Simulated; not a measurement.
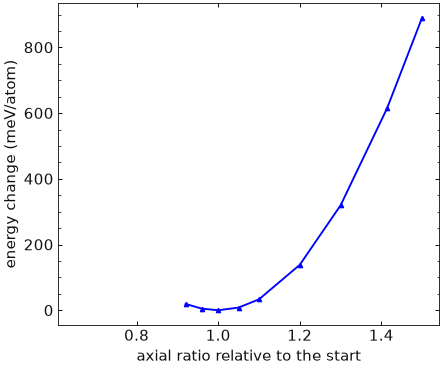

Plotted: energy change against relative axial ratio for GaN, space group F-43m (No. 216).

Starting cell:
```xyz
2
Lattice="0.0000 2.2535 2.2535 2.2535 0.0000 2.2535 2.2535 2.2535 0.0000" Properties=species:S:1:pos:R:3 pbc="T T T"
Ga    0.0000    0.0000    0.0000
N     3.3803    3.3803    3.3803
```

Method: deformation of a crystal at fixed volume, lengths along the axis scaled against those across it, fractional coordinates fixed, by plane-wave density functional theory with PAW datasets, free energies less that of the undisturbed cell; scalar-relativistic. Level: r2SCAN, no spin polarisation.

```json
{"setting": "wave cutoff", "value": "500 eV"}
{"setting": "k mesh", "value": "12×12×12"}
{"setting": "occupations", "value": "Gaussian"}
{"setting": "smearing width", "value": "0.05 eV"}
{"setting": "k shift", "value": "(0, 0, 0) (mesh steps)"}
{"setting": "start", "value": "as given"}
{"setting": "path", "value": "tetragonal"}
{"setting": "axis direction", "value": "(0, 0, 1) (Cartesian unit vector)"}
```

The points at relative axial ratio 0.650, 0.707, 0.780 and 0.850 are left out of the plot. What values does the calculation give there?

```csv
axial ratio relative to the start,energy change (meV/atom)
0.650,379
0.707,251
0.780,139
0.850,65
```

Keep in mind: gap closes along the scan on a mesh chosen for the insulator; reference crystal is not relaxed.

Timing: 13 of the runs behind this (r2SCAN single point; inputs of 2 atoms) took 6.3 to 9.8 s of wall time each (median 7.2 s), on one thread of Intel Xeon Platinum 8488C (Sapphire Rapids) or Intel Xeon at 2.5 GHz (Skylake/Cascade Lake). Launch command: `dft run input.yaml --threads 1 --pin off --max-ram 2560MiB --backend cpu --events-out ev --progress --plain --runs-dir out`. The hosts were shared with other jobs. The program was a development build.
